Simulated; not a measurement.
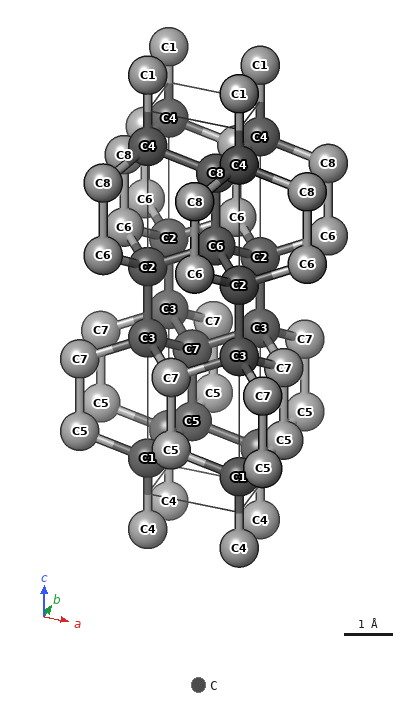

Figure 1. The structure as given in the input (ball-and-stick view of the cell of the calculation, seen slightly off an axis; neighbours outside the cell are drawn fainter; atoms are numbered from 1 in the order of the input). An atom can appear more than once, as a periodic image.

# Two runs on C

System: C (P6₃/mmc, 8 atoms in the cell).
Method of run A: DFT PBE, scalar-relativistic, plane waves, PAW, no spin polarisation.

The structure derives from an entry of the Crystallography Open Database. Text and figures count atoms from 1; the logs count them from 0 in places.

## Input, run A
```yaml
crystal:
  lattice:
    - [2.5180184914, 0.0, 0.0]
    - [-1.2590092457, 2.1806679808, 0.0]
    - [0.0, 0.0, 8.3045881824]
  atoms:
    - { symbol: C, position: [0.0, 0.0, 0.0929681641] }
    - { symbol: C, position: [0.0, 0.0, 0.5929681641] }
    - { symbol: C, position: [0.0, 0.0, 0.4070318359] }
    - { symbol: C, position: [0.0, 0.0, 0.9070318359] }
    - { symbol: C, position: [0.3333333333, 0.6666666667, 0.1555285626] }
    - { symbol: C, position: [0.6666666667, 0.3333333333, 0.6555285626] }
    - { symbol: C, position: [0.3333333333, 0.6666666667, 0.3444714374] }
    - { symbol: C, position: [0.6666666667, 0.3333333333, 0.8444714374] }
basis:
  ecutwfc: 420
kpoints:
  mp_grid: { grid: [12, 12, 4] }
hamiltonian:
  xc: pbe
scf:
  occupations: { method: gaussian, width: 0.05 }
output:
  forces: true
  stress: true
  eigenvalues: true
  write_density: true
  write_potential: true
  elf: true
  volumetric_format: npy
```

Command:
```bash
dft run input.yaml --threads 2 --pin off --max-ram 5120MiB --backend cpu --events-out ev --progress --plain --runs-dir out
```

Hardware: 2 threads of Intel Xeon (Sapphire Rapids), 32 GiB of memory available, shared host.

## Output, shortened to warnings, some set-up lines, iterations and results (run A)
```
Basis set: ecut = 420 eV, 909 PW (Γ), exchange–correlation on 36×36×120 points (8 copies of the dense FFT grid, shifted against one another)
Symmetry: 24 space group operations
k-points: 57 of 576
Initial density: superposition of atomic densities (neutral atoms: chi_scale 0, normalization atom), corrected by the library's trained network
[...]
SCF iter   1: F=—  HF=-2006.390607 eV  |F-HF|=—  |Δ(HF+E_count)|=         —  Δρ=2.98e-3  dr2=2.94e-3  ethr=1.77e-3  ⟨swp⟩=5.9  Hψ=6543  notcnv=0  defer=20
SCF iter   2: F=—  HF=-2006.389885 eV  |F-HF|=—  |Δ(HF+E_count)|=   7.23e-4  Δρ=1.28e-3  dr2=2.61e-4  ethr=9.20e-6  ⟨swp⟩=2.1  Hψ=2608  notcnv=0  defer=54
SCF iter   3: F=—  HF=-2006.390032 eV  |F-HF|=—  |Δ(HF+E_count)|=   1.47e-4  Δρ=5.15e-4  dr2=3.23e-5  ethr=8.16e-7  ⟨swp⟩=2.8  Hψ=2110  notcnv=0  defer=54
SCF iter   4: F=—  HF=-2006.390094 eV  |F-HF|=—  |Δ(HF+E_count)|=   6.18e-5  Δρ=8.12e-5  dr2=7.69e-7  ethr=1.01e-7  ⟨swp⟩=2.3  Hψ=2102  notcnv=0  defer=54
SCF iter   5: F=-2006.390095 eV  HF=-2006.390095 eV  |F-HF|=8.47e-9  |Δ(HF+E_count)|=   1.34e-6  Δρ=6.55e-6  dr2=8.17e-9  ethr=2.40e-9  ⟨swp⟩=2.3  Hψ=2059  notcnv=0  defer=54
SCF iter   6: F=-2006.390095 eV  HF=-2006.390095 eV  |F-HF|=5.89e-10  |Δ(HF+E_count)|=   9.81e-9  Δρ=1.20e-6  dr2=2.64e-10  ethr=2.55e-11  ⟨swp⟩=9.8  Hψ=8098  notcnv=0
SCF 1 converged in 6 iterations: F = -2006.390095 eV  dr2 = 2.64e-10
SCF converged after 6 iterations
Free energy (F): -2006.390095 eV
Harris-Foulkes:  -2006.390095 eV  (|F-HF|=5.89e-10)
Internal energy: -2006.390095 eV  (E = F + TS)
E sigma→0 (E₀):  -2006.390095 eV
Fermi energy:    15.625338 eV
--- Per-component energies (eV) ---
  E_band       = 136.856059
  E_kinetic    = 736.725275
  E_local      = -492.904959  (includes V_loc(G=0)·N_el)
  E_nonlocal   = 213.111209
  E_hartree    = 108.235723
  E_xc         = -389.416158
  E_vxc        = -483.425681  (∫ρ·V_xc dr)
  E_paw        = -793.628997  (= ΣΔE_a)
  E_vpaw       = -53.121277  (= ΣTr[D̂ρ^β])
  E_aug_tail   = 0.000070  (compensation charges beyond the density's cutoff)
  E_ewald      = -1388.512258
  E_smearing   = -0.000000  (= −TS)
  E_closure    = 0.000000  (closes the sum)
  Σ components = -2006.390095   (vs F -2006.390095, Δ=0.00e0)
--- Forces (eV/Å), atoms counted from 1 ---
  atom   1  C     -0.00000000    -0.00000000     0.00030653
  atom   2  C      0.00000000     0.00000000     0.00030653
  atom   3  C     -0.00000000    -0.00000000    -0.00030653
  atom   4  C      0.00000000     0.00000000    -0.00030653
  atom   5  C      0.00000000     0.00000000    -0.00028039
  atom   6  C     -0.00000000    -0.00000000    -0.00028039
  atom   7  C     -0.00000000     0.00000000     0.00028039
  atom   8  C     -0.00000000    -0.00000000     0.00028039
  max |Σ_I F_I| component: 7.40e-17 eV/Å
--- Stress (GPa, compression-positive) ---
        0.008383      -0.000000       0.000000
        0.000000       0.008383      -0.000000
        0.000000      -0.000000       0.006249
  P = ⅓ Tr σ = 0.0077 GPa (0.077 kbar)
```

For run B the input was changed thus:
```diff
-  xc: pbe
+  xc: pbesol
-  write_density: true
-  write_potential: true
-  elf: true
-  volumetric_format: npy
```

Predict how the results change.

The total energies belong to different methods, so their difference says nothing on which is more stable or more accurate. The gap on the mesh goes from 4.54 to 4.40 eV. The pressure goes from 0.01 to −6.53 GPa. The functional changes from PBE to PBEsol. Along LDA, PBEsol, PBE and RPBE the binding weakens and the preferred volume grows, so the same cell is under more pressure with the later ones. The number of SCF iterations is the same.

## Output, shortened to warnings, some set-up lines, iterations and results (run B)
```
Basis set: ecut = 420 eV, 909 PW (Γ), exchange–correlation on 36×36×120 points (8 copies of the dense FFT grid, shifted against one another)
Symmetry: 24 space group operations
k-points: 57 of 576
Initial density: superposition of atomic densities (neutral atoms: chi_scale 0, normalization atom), corrected by the library's trained network
[...]
SCF iter   1: F=—  HF=-1973.268416 eV  |F-HF|=—  |Δ(HF+E_count)|=         —  Δρ=6.62e-3  dr2=1.63e-2  ethr=1.77e-3  ⟨swp⟩=5.9  Hψ=6492  notcnv=0  defer=20
SCF iter   2: F=—  HF=-1973.262881 eV  |F-HF|=—  |Δ(HF+E_count)|=   5.53e-3  Δρ=2.55e-3  dr2=2.19e-3  ethr=5.09e-5  ⟨swp⟩=2.3  Hψ=2755  notcnv=0  defer=72
SCF iter   3: F=—  HF=-1973.262319 eV  |F-HF|=—  |Δ(HF+E_count)|=   5.62e-4  Δρ=4.50e-4  dr2=1.41e-4  ethr=6.85e-6  ⟨swp⟩=2.6  Hψ=2155  notcnv=0  defer=31
SCF iter   4: F=—  HF=-1973.262287 eV  |F-HF|=—  |Δ(HF+E_count)|=   3.18e-5  Δρ=1.48e-4  dr2=2.98e-6  ethr=4.40e-7  ⟨swp⟩=2.1  Hψ=1820  notcnv=0  defer=31
SCF iter   5: F=—  HF=-1973.262314 eV  |F-HF|=—  |Δ(HF+E_count)|=   2.65e-5  Δρ=1.20e-5  dr2=2.60e-8  ethr=9.33e-9  ⟨swp⟩=2.7  Hψ=2129  notcnv=0  defer=31
SCF iter   6: F=-1973.262314 eV  HF=-1973.262314 eV  |F-HF|=4.68e-10  |Δ(HF+E_count)|=   1.27e-8  Δρ=2.32e-6  dr2=6.61e-10  ethr=8.11e-11  ⟨swp⟩=5.7  Hψ=5158  notcnv=0
SCF 1 converged in 6 iterations: F = -1973.262314 eV  dr2 = 6.61e-10
SCF converged after 6 iterations
Free energy (F): -1973.262314 eV
Harris-Foulkes:  -1973.262314 eV  (|F-HF|=4.68e-10)
Internal energy: -1973.262314 eV  (E = F + TS)
E sigma→0 (E₀):  -1973.262314 eV
Fermi energy:    15.530454 eV
--- Per-component energies (eV) ---
  E_band       = 135.141872
  E_kinetic    = 734.229315
  E_local      = -489.805515  (includes V_loc(G=0)·N_el)
  E_nonlocal   = 213.328287
  E_hartree    = 106.374177
  E_xc         = -386.571328
  E_vxc        = -481.339914  (∫ρ·V_xc dr)
  E_paw        = -762.473870  (= ΣΔE_a)
  E_vpaw       = -54.018794  (= ΣTr[D̂ρ^β])
  E_aug_tail   = 0.000074  (compensation charges beyond the density's cutoff)
  E_ewald      = -1388.512258
  E_core_change = 0.168804  (= ΣΔE_core)
  E_smearing   = -0.000000  (= −TS)
  E_closure    = -0.000000  (closes the sum)
  Σ components = -1973.262314   (vs F -1973.262314, Δ=0.00e0)
--- Forces (eV/Å), atoms counted from 1 ---
  atom   1  C     -0.00000000    -0.00000000    -0.00479264
  atom   2  C     -0.00000000     0.00000000    -0.00479264
  atom   3  C     -0.00000000    -0.00000000     0.00479264
  atom   4  C     -0.00000000     0.00000000     0.00479264
  atom   5  C     -0.00000000     0.00000000    -0.00453995
  atom   6  C      0.00000000    -0.00000000    -0.00453995
  atom   7  C     -0.00000000     0.00000000     0.00453995
  atom   8  C      0.00000000    -0.00000000     0.00453995
  max |Σ_I F_I| component: 2.78e-16 eV/Å
--- Stress (GPa, compression-positive) ---
       -6.589226      -0.000000       0.000000
       -0.000000      -6.589226      -0.000000
        0.000000      -0.000000      -6.400479
  P = ⅓ Tr σ = -6.5263 GPa (-65.263 kbar)
```

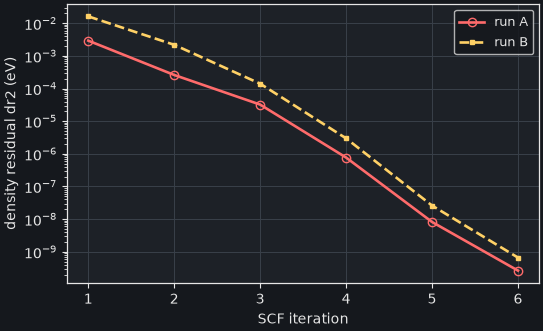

Figure 2. Convergence of the two runs: density residual dr2 against the SCF iteration. Run A takes 6 iterations in all, and run B takes 6.

## The two runs side by side

| quantity | run A | run B |
| --- | --- | --- |
| outcome | converged | converged |
| free energy per atom (eV) | −250.7988 | −246.6578 |
| gap on the mesh (eV) | 4.54 | 4.40 |
| pressure (GPa) | 0.01 | −6.53 |
| largest force (eV/Å) | 0.000 | 0.005 |
| SCF iterations | 6 | 6 |
| irreducible k-points | 57 | 57 |
| plane waves at Γ | 909 | 909 |
| wall time (shared host) | 1.5 s | 1.4 s |

For run B: The cell is under a tension of 6.5 GPa at this level, so it is not at its volume of zero pressure.
